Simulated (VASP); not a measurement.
# Optical-spectrum calculation, with input and output: NaH (part 4 of 4)

Continued. System: NaH (Fm-3m, 2 atoms in the cell). Method: Kohn-Sham DFT of a periodic cell, optB88-vdW, spin-orbit coupling, VASP PAW PBE potentials, recommended, no spin polarisation (VASP 6.6.1); cutoff 520 eV, 7×7×7 k-mesh, tetrahedron occupations. The structure derives from an entry of the Crystallography Open Database.

CONTCAR:
```
NaH
   1.00000000000000
     0.0000000000000000    2.4399999999999999    2.4399999999999999
     2.4399999999999999    0.0000000000000000    2.4399999999999999
     2.4399999999999999    2.4399999999999999    0.0000000000000000
  Na              H
     1     1
Direct
     0.0000000000000000    0.0000000000000000    0.0000000000000000
     0.5000000000000000    0.5000000000000000    0.5000000000000000

  0.00000000E+00  0.00000000E+00  0.00000000E+00
  0.00000000E+00  0.00000000E+00  0.00000000E+00
```

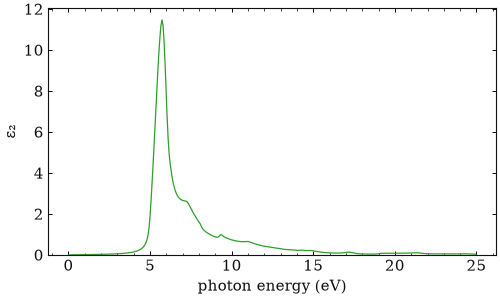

**Figure 1.** Imaginary part of the dielectric function (first component that the program prints). The highest peak, 11.5, lies at 5.73 eV.

The run was set up as follows.

INCAR:
```
AGGAC = 0.0 ; ALGO = Fast
CSHIFT = 0.1 ; EDIFF = 1E-6
ENCUT = 520 ; GGA = BO
GGA_COMPAT = False ; ISIF = 2
ISMEAR = -5 ; LASPH = True
LCHARG = False ; LOPTICS = True
LORBIT = 11 ; LREAL = False
LSORBIT = True ; LUSE_VDW = True
LWAVE = False ; MAGMOM = 0 0 0 0 0 0
NBANDS = 104 ; NEDOS = 2000
NELM = 60 ; PARAM1 = 0.1833333333
PARAM2 = 0.22 ; PREC = Accurate
SIGMA = 0.05
```

KPOINTS:
```
k-points
0
Gamma
  7 7 7
```

POSCAR:
```
NaH
1.0
    0.0000000000      2.4400000000      2.4400000000
    2.4400000000      0.0000000000      2.4400000000
    2.4400000000      2.4400000000      0.0000000000
Na H
1 1
Direct
    0.0000000000      0.0000000000      0.0000000000
    0.5000000000      0.5000000000      0.5000000000
```

Run as:
```bash
cat potpaw_PBE.64/Na_pv/POTCAR potpaw_PBE.64/H/POTCAR > POTCAR
mpirun -np 1 vasp_ncl > vasp.out
```

Results in brief:

| quantity | value |
| --- | --- |
| outcome | converged |
| space group (tolerance 0.01 Å) | Fm-3m (225) |
| electrons treated | 8 |
| free energy | −3.0985 eV |
| Fermi energy of the self-consistent step | −1.464 eV |
| gap on the k-point mesh | 4.37 eV |
| pressure | −1.28 GPa |
| largest force (length of the vector) | under 0.001 eV/Å |
| hardware | 1 thread of AMD EPYC (Zen 4), 64 GiB of memory available, shared host |
| wall time | 2.2 min |
| peak memory | 0.46 GiB |
